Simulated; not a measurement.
The calculation's input:

```
crystal:
  lattice:
    - [0.0, 3.0359996146, 3.0359996146]
    - [3.0359996146, 0.0, 3.0359996146]
    - [3.0359996146, 3.0359996146, 0.0]
  atoms:
    - { symbol: Hg, position: [0.0, 0.0, 0.0] }
    - { symbol: Se, position: [0.75, 0.75, 0.75] }
basis:
  ecutwfc: 420
kpoints:
  mp_grid: { grid: [12, 12, 12] }
hamiltonian:
  xc: pbe
scf:
  occupations: { method: gaussian, width: 0.1 }
output:
  forces: true
  stress: true
  eigenvalues: true
  write_density: true
  write_potential: true
  elf: true
  volumetric_format: npy
relax:
  adjacent_minimum: "off"
  f_tol: 0.005
  max_steps: 80
  cell: { stress_tol: 0.05 }
```

Command:

```sh
dft run input.yaml --threads 4 --pin off --max-ram 10240MiB --backend cpu --events-out ev --progress --plain --runs-dir out
```

Below, planes, directions and counts refer to the conventional cell (a = 6.26 Å, b = 6.26 Å, c = 6.26 Å, α = 90.00°, β = 90.00°, γ = 90.00°).

The fields are those of the relaxed geometry.

Space group F-43m.

Method: DFT PBE, scalar-relativistic, plane waves, PAW.

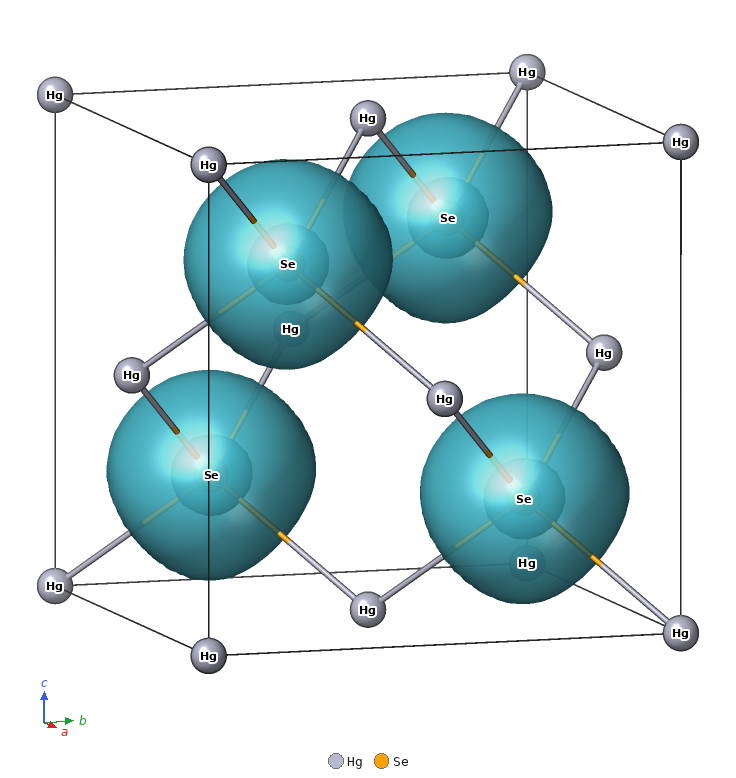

HgSe. Isosurface of the ELF at 0.6 (cyan), seen slightly off an axis. Only the valence region is drawn (cores and ρ < 0.01 e/Å³ removed). Sticks mark near contacts.

In a PAW calculation such maps are meaningful between the atoms, not at the nuclei.

> Identify the bonds, lone pairs and shells in this picture.

The surface consists of four regions wrapped around Se (the valence shell of each), counted in one cell of 8 atoms. Regions shared between cells count once.

Values along some short contacts:
Hg–Se (2.71 Å): the ELF is about 0.35 at the midpoint and 0.20 at its lowest between the atoms.

> Does the calculation make it a metal, or give it a gap?

It is metallic or semimetallic at this level of theory: no gap opens.

Timing: the PBE cell relaxation behind this (2 atoms in its input) needed 12 s of wall time on 4 threads of Arm Neoverse V1, with a peak memory of 0.46 GiB. The host was shared, and the program was a development build.
